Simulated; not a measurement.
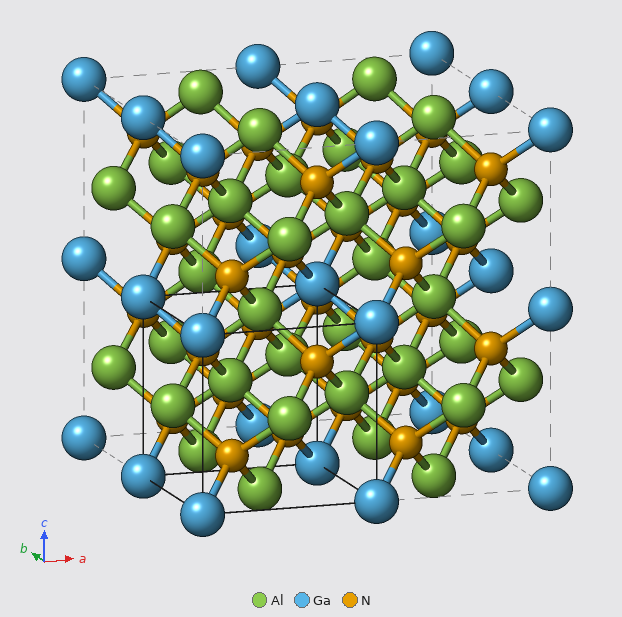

The image is a ball-and-stick drawing of a crystal, viewed slightly off an axis. One conventional unit cell is drawn solid; the view covers 2×2×2 cells.

Al3GaN4, space group P-43m (No. 215), a = 4.40 Å, b = 4.40 Å, c = 4.40 Å, α = 90.00°, β = 90.00°, γ = 90.00°.

Computational set-up: unnamed code, DFT r2SCAN, scalar-relativistic, plane waves, PAW, 500 eV cutoff, a 6×6×6 sampling of the Brillouin zone, Gaussian smearing of 0.02 eV, no spin polarisation.

**What is the electronic character?**

An insulator at this level, with a gap of 4.00 eV.

**Which way would the volume go on relaxing?**

The computed pressure is 0.0 GPa, close to zero.

It goes back to a structure listed in the Materials Project. Earlier steps of the study, as a rule a relaxation of our own, may have changed the cell and positions, so they can lie some per cent off the listed ones. The program was used for an electronic-structure calculation on it.

Cost: a run of the calculation behind this (8 atoms in its input, 2 SCF iterations) needed 21 s (wall time) on 2 threads of Arm Neoverse V2, with a peak memory of 0.5 GiB. The host was shared with other jobs. The program was a development build.
